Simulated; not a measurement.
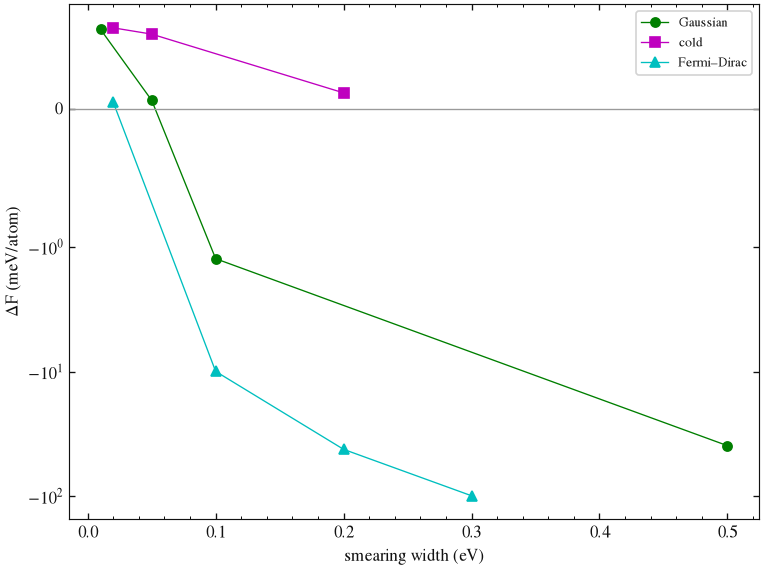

Free energy against smearing width for several smearing schemes.
- system: TiSi (Amm2, 2 atoms in the cell)
- method: unnamed code, DFT PBE, scalar-relativistic, plane waves, PAW; cutoff 420 eV, 12×16×16 k-mesh
ΔF is counted from the tetrahedron result.

**How far does each scheme shift the free energy at its largest width?**

Gaussian smearing: −39 meV/atom at 0.5 eV. Cold smearing: within 1 meV/atom of zero at 0.2 eV. Fermi–Dirac smearing: −99 meV/atom at 0.3 eV. Plain smearing lowers the free energy by a term of second order in the width; Methfessel–Paxton and cold smearing are built to cancel that term.

Timing: 12 timed runs behind this (PBE single point) took 17 to 33 s of wall time each (median 22 s), on one thread of Intel Xeon Platinum 8259CL (Skylake/Cascade Lake). Shared hosts; development build.
